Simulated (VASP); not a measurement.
The VASP input:

POSCAR:
```
In2Ni3S2
1.0
    2.6601240000      1.5358230000      4.4641240000
   -2.6601240000      1.5358230000      4.4641240000
    0.0000000000     -3.0716470000      4.4641240000
In Ni S
2 3 2
Direct
    0.5000000000      0.5000000000      0.5000000000
    0.0000000000      0.0000000000      0.0000000000
    0.5000000000      0.0000000000      0.0000000000
    0.0000000000      0.5000000000      0.0000000000
    0.0000000000      0.0000000000      0.5000000000
    0.7214909000      0.7214909000      0.7214909000
    0.2785091000      0.2785091000      0.2785091000
```

INCAR.step1:
```
SYSTEM = In2Ni3S2
  PREC = Accurate
  ENCUT = 520
  EDIFF = 1E-6
  ISMEAR = 0
  SIGMA = 0.1
  LREAL = .FALSE.
  LASPH = .TRUE.
  NELM = 80
  ALGO = Fast
  ISIF = 2
  LWAVE = .FALSE.
  LCHARG = .TRUE.
  LMAXMIX = 4
  GGA = PS
  NBANDS = 43
```

KPOINTS.step1:
```
regular mesh
0
G
  9 9 9
  0 0 0
```

INCAR.step2:
```
SYSTEM = In2Ni3S2
  PREC = Accurate
  ENCUT = 520
  EDIFF = 1E-6
  ISMEAR = 0
  SIGMA = 0.05
  LREAL = .FALSE.
  LASPH = .TRUE.
  NELM = 80
  ALGO = Fast
  ISIF = 2
  LWAVE = .FALSE.
  LCHARG = .FALSE.
  LMAXMIX = 4
  GGA = PS
  NBANDS = 43
  ICHARG = 11
```

KPOINTS.step2:
```
path GLB1,BZGX,QFP1Z,LP
20
line-mode
reciprocal
 0.0000000000  0.0000000000  0.0000000000  G
 0.5000000000  0.0000000000  0.0000000000  L

 0.5000000000  0.0000000000  0.0000000000  L
 0.5000000000  0.2455742515 -0.2455742515  B1

 0.7544257485  0.5000000000  0.2455742515  B
 0.5000000000  0.5000000000  0.5000000000  Z

 0.5000000000  0.5000000000  0.5000000000  Z
 0.0000000000  0.0000000000  0.0000000000  G

 0.0000000000  0.0000000000  0.0000000000  G
 0.3727871257  0.0000000000 -0.3727871257  X

 0.6272128743  0.3727871257  0.0000000000  Q
 0.5000000000  0.5000000000  0.0000000000  F

 0.5000000000  0.5000000000  0.0000000000  F
 0.6272128743  0.6272128743  0.2455742515  P1

 0.6272128743  0.6272128743  0.2455742515  P1
 0.5000000000  0.5000000000  0.5000000000  Z

 0.5000000000  0.0000000000  0.0000000000  L
 0.7544257485  0.3727871257  0.3727871257  P
```

System: In$_{2}$Ni$_{3}$S$_{2}$, space group R-3m, 7 atoms in the primitive cell.

Method: PBEsol, VASP PAW PBE potentials, release 64 (In_d, Ni, S), no spin polarisation, no spin-orbit coupling, 9×9×9 k mesh, 520 eV cutoff, Gaussian smearing of 0.1 eV (VASP).

What does the calculation give for the electronic structure? The path is Γ–L–B1|B–Z–Γ–X|Q–F–P1–Z|L–P.

A metal: 3 bands cross the Fermi level along this path. The last band that the electron count would fill rises to 0.10 eV above the Fermi level between L and B1, leaving holes there, and the next band dips to 0.31 eV below it at Γ, holding electrons: an overlap of 0.41 eV. At F the nearest levels lie 0.66 eV below and 1.06 eV above the Fermi level. The density of states at the Fermi level is about 3.2 per eV and cell (mean within 0.25 eV), or 0.46 per atom.

The PAW data sets were made with another functional. The run has no spin polarisation, though such a crystal can be magnetic. Spin-orbit coupling is left out, which matters for In. The cell was derived from a database entry in an earlier step, so it needn't be the measured one. In reduced coordinates of the cell that was run, L is (0.5, 0, 0), B1 is (0.5, 0.246, −0.246), B is (0.754, 0.5, 0.246), Z is (0.5, 0.5, 0.5), X is (0.373, 0, −0.373), Q is (0.627, 0.373, 0), F is (0.5, 0.5, 0), P1 is (0.627, 0.627, 0.246) and P is (0.754, 0.373, 0.373).

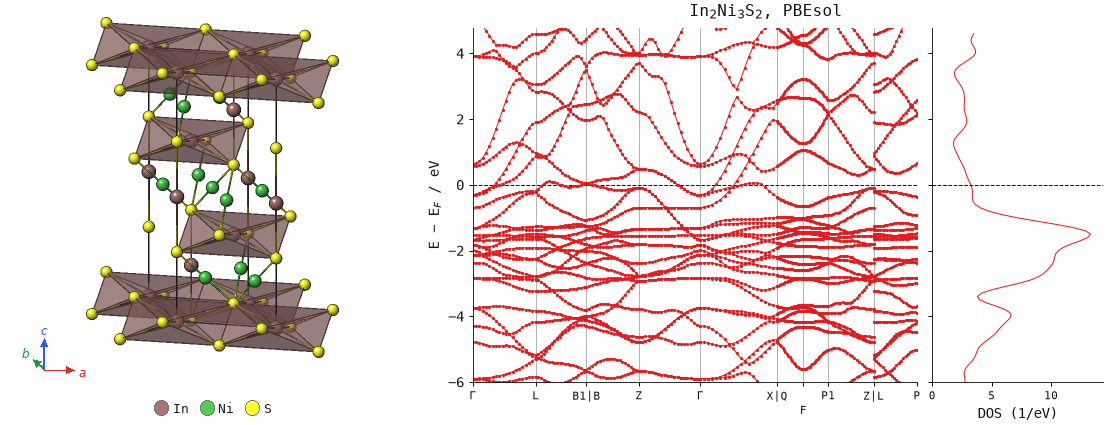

Band structure and density of states, beside the structure. Energies are counted from the Fermi level. The DOS curve is built from the levels of the k mesh with Gaussians 0.55 eV wide, which also blur the band edges; ripples of that width can come from the mesh.

Run time: the PBEsol band structure behind this (7 atoms in its input) took 9 min of wall time on one MPI rank of Intel Xeon 6975P-C (Granite Rapids). Command: `mpirun -np 1 vasp_std > vasp.out`. The host was shared, so the time is rough.
